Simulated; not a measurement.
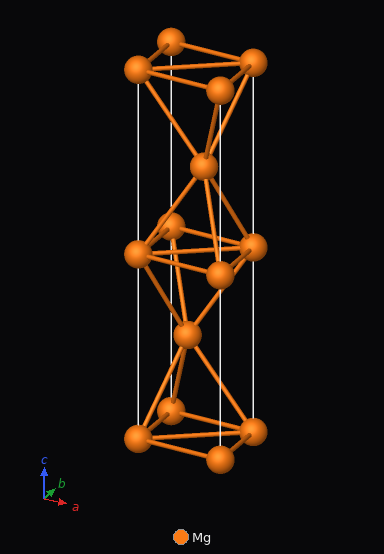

Crystal structure, ball-and-stick style, seen slightly off an axis. The wireframe shows the conventional unit cell.

Mg, double hexagonal close-packed (α-La type), space group P6_3/mmc (No. 194), a = 3.210 Å, b = 3.210 Å, c = 10.319 Å, α = 90.00°, β = 90.00°, γ = 120.00°. Origin of the cell: a structure listed in the Materials Project. Earlier steps of the study may have refined or changed the cell and positions. It was run through an electronic-structure code as a DFT input.

This one geometry was computed with an electronic-structure code (DFT, plane waves, PAW) at three levels of theory: r2SCAN, PBE and PBEsol.

How does the band gap change with the level of theory?

Answer. All levels give a metal.

Collect the results in a table.

Answer.
| level | cutoff (eV) | k-mesh of the run's cell | gap (eV) | pressure (GPa) |
| --- | --- | --- | --- | --- |
| r2SCAN | 500 | 15×15×4 | metal | -0.7 |
| PBE | 420 | 15×15×4 | metal | 0.0 |
| PBEsol | 420 | 15×15×4 | metal | -0.7 |

Gaps are taken on the k-mesh, the band path or extra points of each run.

Wall times with 4 atoms in the input: PBE single point, 36 s; PBEsol single point, 36 s; r2SCAN single point, 81 s. They ran on one thread of Arm Neoverse V2. Each time covers all that its run computed. The hosts were shared, so the times are rough. The program was a development build.
